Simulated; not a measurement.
## Electronic structure of As in real space

The calculation's input:

```
crystal:
  lattice:
    - [2.6623766932, 0.0, 0.0]
    - [0.0, 2.6623766932, 0.0]
    - [0.0, 0.0, 2.6624976559]
  atoms:
    - { symbol: As, position: [0.0, 0.0, 0.0] }
basis:
  ecutwfc: 420
kpoints:
  mp_grid: { grid: [16, 16, 16] }
hamiltonian:
  xc: pbesol
  dispersion: d3bj
scf:
  occupations: { method: gaussian, width: 0.1 }
output:
  forces: true
  stress: true
  eigenvalues: true
  write_density: true
  write_potential: true
  elf: true
  volumetric_format: npy
relax:
  adjacent_minimum: "off"
  f_tol: 0.01
  max_steps: 60
  cell: { stress_tol: 0.1 }
```

Run with:

```sh
dft run input.yaml --threads 1 --pin off --max-ram 2560MiB --backend cpu --events-out ev --progress --plain --runs-dir out
```

Below, planes, directions and counts refer to the conventional cell (a = 2.66 Å, b = 2.66 Å, c = 2.66 Å, α = 90.00°, β = 90.00°, γ = 90.00°).

The fields are those of the run's last geometry, not of the input's.

Space group Pm-3m; computed without spin polarisation.

Method: DFT PBEsol+D3(BJ), scalar-relativistic, plane waves, PAW.

Core electrons are frozen (PAW), and the valence fields are smoothed inside the atomic spheres.

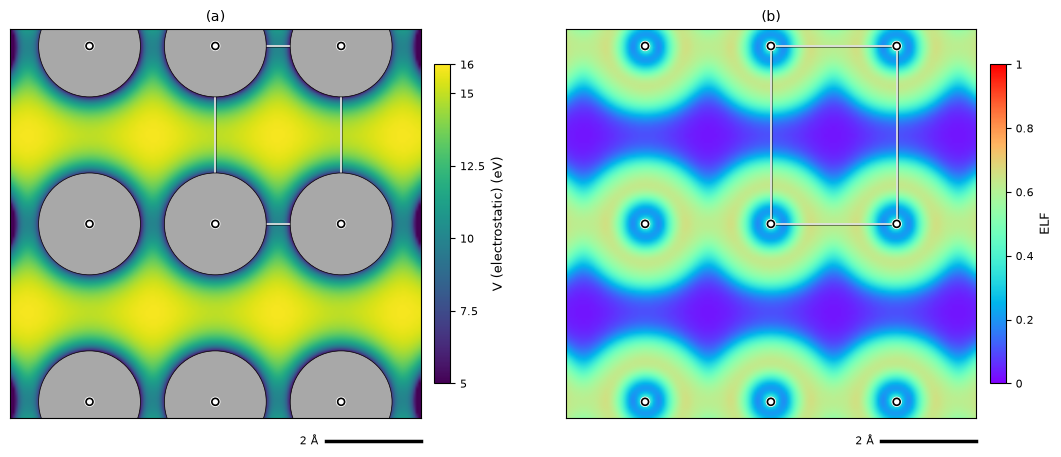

Figure 1. (a) electrostatic potential (local pseudopotential plus Hartree) felt by an electron; (b) ELF on the (011) plane of the conventional cell. Circles mark the nuclei in the plane (As). Grey discs cover the atomic cores in the potential map.

What does the map show?

Answer. Atoms in the plane: As. As–As (2.66 Å): the ELF peaks at about 0.65 between the atoms. Outside the cores the potential energy rises away from the atoms and is highest about 2.3 Å from the nearest atoms; its zero is arbitrary.

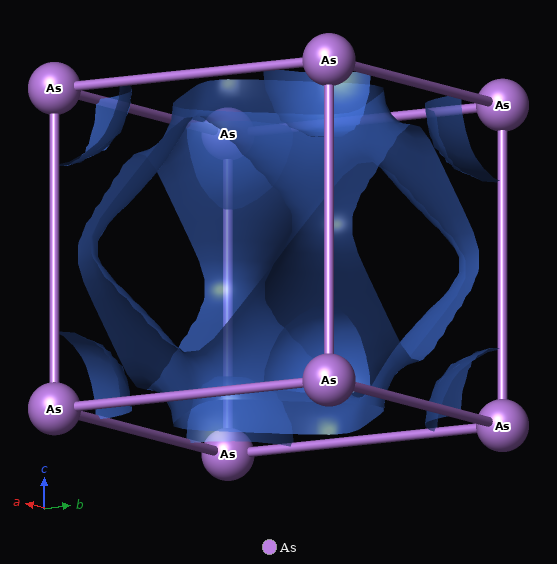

Figure 2. Isosurface of the ELF at 0.55 (blue), seen at an oblique angle. Core shells and regions of very low density are left out. Sticks mark near contacts.

Identify the bonds, lone pairs and shells in this picture.

Answer. The surface consists of one network that runs through the whole crystal, counted in one cell of 1 atoms. Regions shared between cells count once. There are no localised bonds or lone pairs at this value.

Metal or insulator at this level of theory?

Answer. It has no gap at the Fermi level at this level of theory.

The PBEsol+D3(BJ) cell relaxation behind this took 20 s of wall time on one thread of Arm Neoverse V2, with a peak memory of 0.38 GiB. The host was shared, and the program was a development build.
